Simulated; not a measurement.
## NaHg$_{2}$: an electron-density study

Space group P6/mmm; the calculation finds a residual pressure of about 3 GPa at this fixed cell.

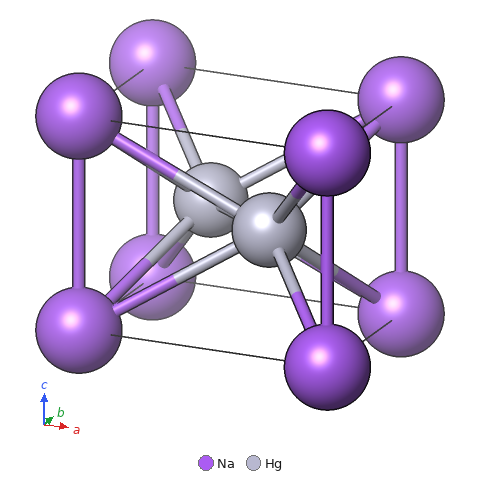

The conventional cell.

Input file:

```
crystal:
  lattice:
    - [5.029, 0.0, 0.0]
    - [-2.5145, 4.3552417556, 0.0]
    - [0.0, 0.0, 3.2304]
  atoms:
    - { symbol: Na, position: [0.0, 0.0, 0.0] }
    - { symbol: Hg, position: [0.3333333333, 0.6666666667, 0.5] }
    - { symbol: Hg, position: [0.6666666667, 0.3333333333, 0.5] }
basis:
  ecutwfc: 420
  fft_grid_basis: typed
kpoints:
  mp_grid: { grid: [9, 9, 10] }
hamiltonian:
  xc: pbe
scf:
  occupations: { method: gaussian, width: 0.05 }
output:
  forces: true
  stress: true
  eigenvalues: true
  bader: true
  write_density: true
  volumetric_format: npy
  elf: true
```

Command:

```sh
dft run input.yaml --threads 1 --pin off --max-ram 2560MiB --backend cpu --events-out ev --progress --plain --runs-dir out
```

The picture shows the conventional cell (a = 5.03 Å, b = 5.03 Å, c = 3.23 Å, α = 90.00°, β = 90.00°, γ = 120.00°).

Computed with DFT PBE, scalar-relativistic, plane waves, PAW.

Core electrons are frozen (PAW), so the maps are meaningful between the atoms, not at the nuclei.

Part 1: Bonding charge

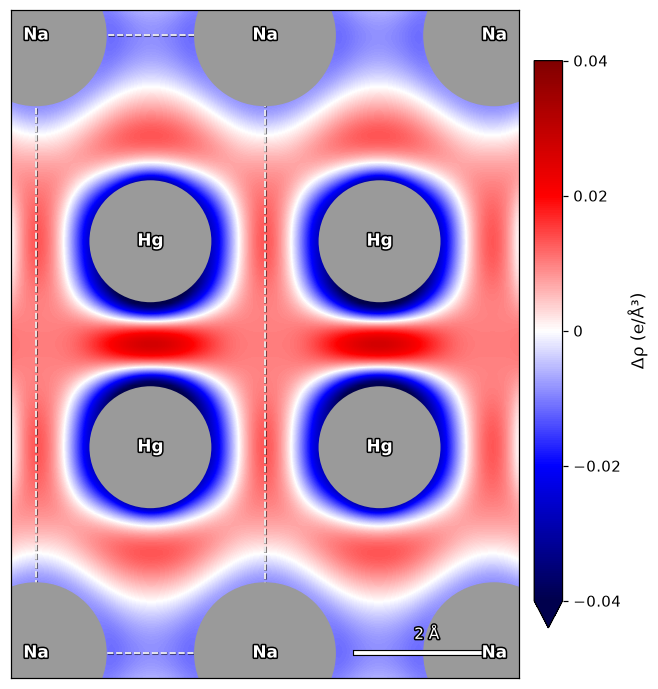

Density of the crystal less the sum of free-atom densities: a map on the (110) plane of the conventional cell, with grey discs over the atomic cores. Cores are masked to 1.0 Å (Na) and 0.9 Å (Hg).

Read the map: where is density gained and where lost?

Hg–Hg (2.90 Å): Δρ is +0.03 e/Å³ at the midpoint.
- Na–Na (3.23 Å): Δρ is −0.009 e/Å³ at the midpoint.
- Hg–Na (3.32 Å): Δρ is +0.008 e/Å³ at the midpoint.
- Over the whole cell, outside the masked cores, the largest gain, 0.03 e/Å³, lies 1.5 Å from a mercury nucleus, and the largest loss lies at the edge of the masked core of Hg.
- The rearranged charge, half the integral of |Δρ|, is about 0.13 e an atom.
- Bader charges: Na +0.79 and Hg −0.39 e. Among metals such charges hang on how the charge between the atoms is shared out.

Part 2: States by energy

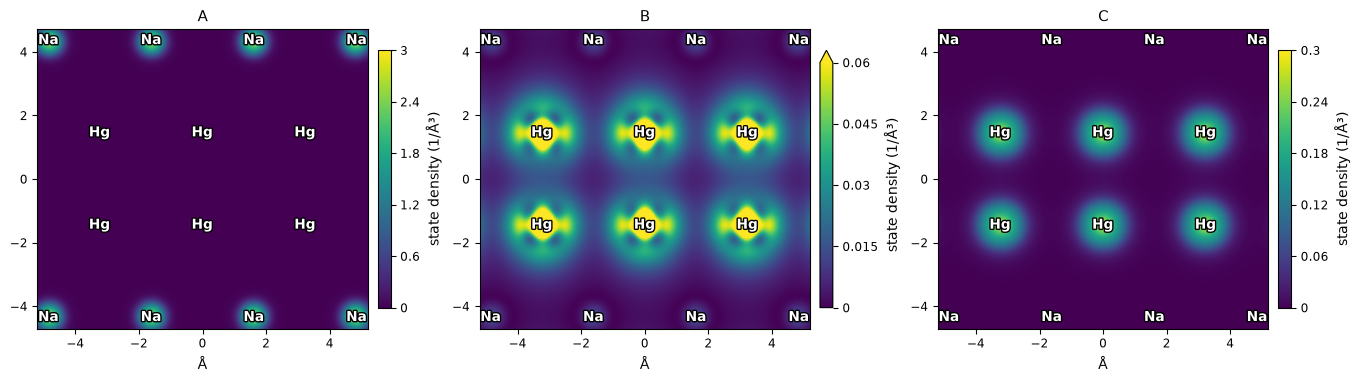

NaHg$_{2}$: densities of the states in three energy windows, on the (110) plane of the conventional cell.

Match the panels to the energy ranges (zero at the Fermi level): −24.69 to −24.55 eV, −8.4 to −5.6 eV and −5.6 to −2.8 eV.

Panel A: −24.69 to −24.55 eV, a separate group of bands (semicore or deep states), mainly Na 2p (over 95 %).
Panel B: −5.6 to −2.8 eV, the middle third of the occupied valence band, mainly Hg 6s (75 %), Hg 5d (20 %) and Na 3s (10 %).
Panel C: −8.4 to −5.6 eV, the lower third of the occupied valence band, mainly Hg 5d (95 %).
The characters are Löwdin shares on a minimal set of atomic orbitals.

Part 3: Moving an atom

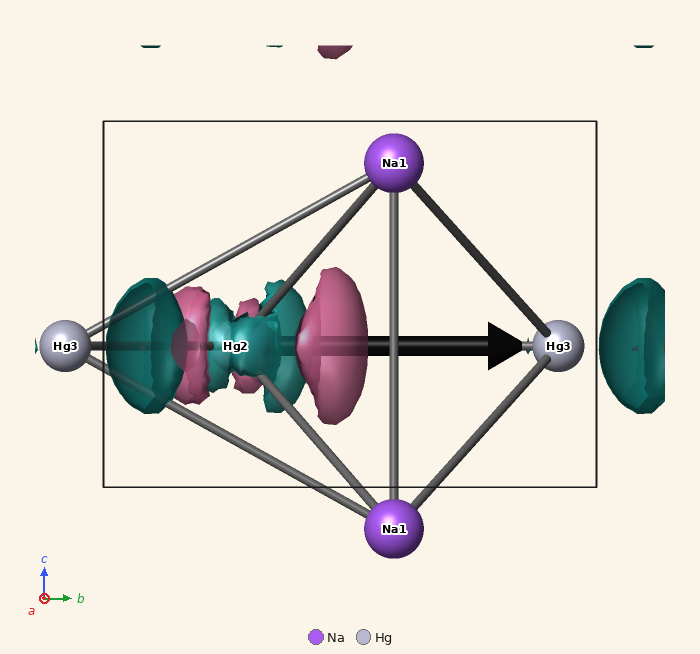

*Hg2 was moved by 0.05 Å along [1 2 0] in the axes of the cell drawn (arrow, not to scale). Change of the density less the rigid motion of the neutral atom's own density: teal surfaces at +0.003 and pink ones at −0.003 e/Å³, in the cell of the calculation (origin moved) seen along the a axis.*

Describe the electronic response.

About 0.02 e is rearranged in the cell. Outside the cores the largest gain lies at the edge of the masked core of Hg, and the largest loss lies there too, on other sides.

How much does the computed force on the atom change?

The force on it changes by 0.21 eV/Å along the move, against it: a stiffness of about 4.3 eV/Å² for this sublattice shift.

Part 4: Change of volume

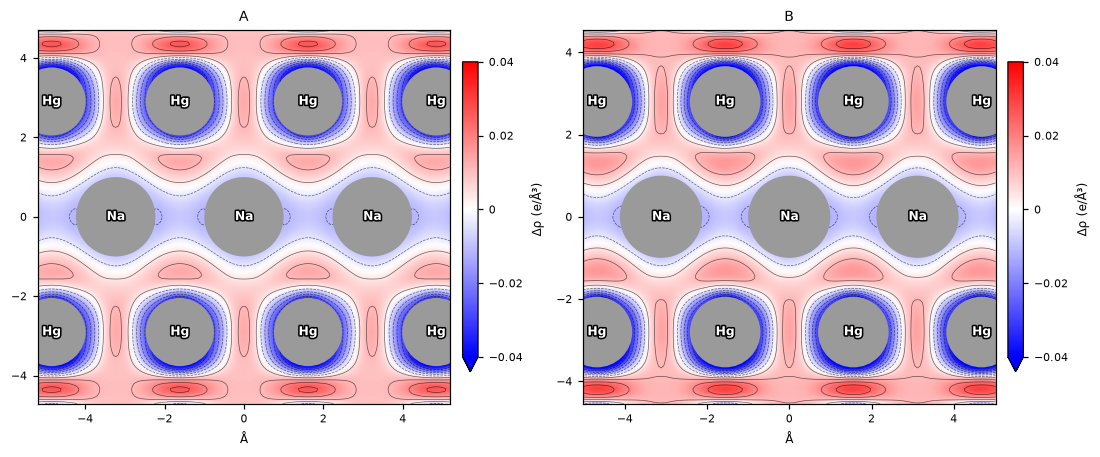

NaHg$_{2}$: deformation density on the (110) plane of the conventional cell at two volumes, with the same fractional coordinates and one colour scale. Grey discs cover the cores. Panel B has 90 % of the volume of panel A.

How do bonds, bonding charge and pressure respond to this change of volume?

From A to B, Hg–Na goes from 3.32 to 3.21 Å, and Δρ at its midpoint from +0.008 to +0.010 e/Å³.
The pressure is 2.7 GPa in A and 8.5 GPa in B.
The rearranged charge is 0.13 e an atom in A and 0.14 e in B.

Part 5: Taking out a sublattice

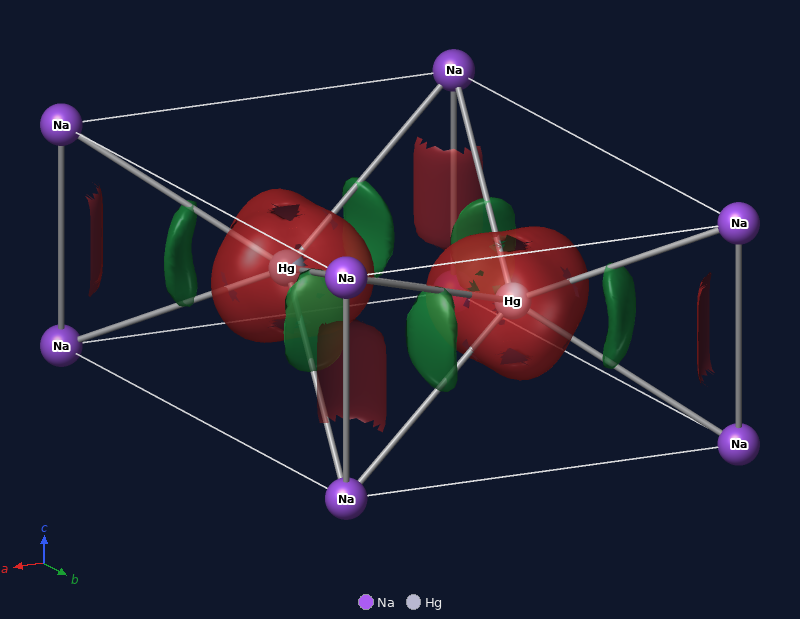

*Density of the crystal less the densities of its Na sublattice and of the rest (Hg), each computed alone with the atoms in place (the rest without spin, the Na sublattice without): green surfaces at +0.01 and red ones at −0.01 e/Å³, in the conventional cell seen at an oblique angle (the regions close to the nuclei are left out). Cores are masked to 1.0 Å (Na) and 0.9 Å (Hg).*

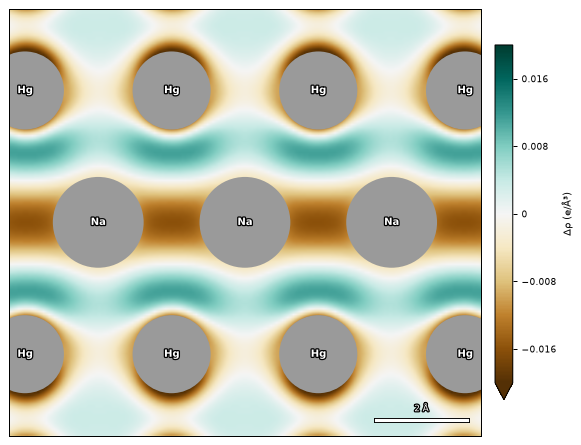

Second picture: a map on the (110) plane of the conventional cell, with grey discs over the atomic cores.

What does the difference density show?

Over the whole cell, outside the masked cores, the largest gain, 0.011 e/Å³, lies 1.4 Å from a mercury nucleus, and the largest loss lies at the edge of the masked core of Hg.
- About 0.2 e is rearranged for each Na atom.
- By Bader's partition Na carries +0.79 e, so it gives electrons to the rest. Among metals such charges hang on how the charge between the atoms is shared out.

What is E(crystal) − E(Na sublattice) − E(rest) for each Na atom?

E(crystal) − E(Na sublattice) − E(rest) is −1.3 eV for each Na atom (negative: bound). The references are the frozen sublattices, not the elements, so this isn't a formation energy. A moment in a sublattice run without spin would make it less negative.

Part 6: Putting it together

The two pressures give a mean stiffness −ΔP/Δln V of about 55 GPa over this range, with the atoms held at their fractional positions.

Run times: 18 s (base cell), 6.2 s (state densities), 42 s (moved atom), 19 s (scaled cell), 9.3 s (the rest) and 5.2 s (sublattice Na), on 1 thread of Arm Neoverse V1, with other jobs on the host.
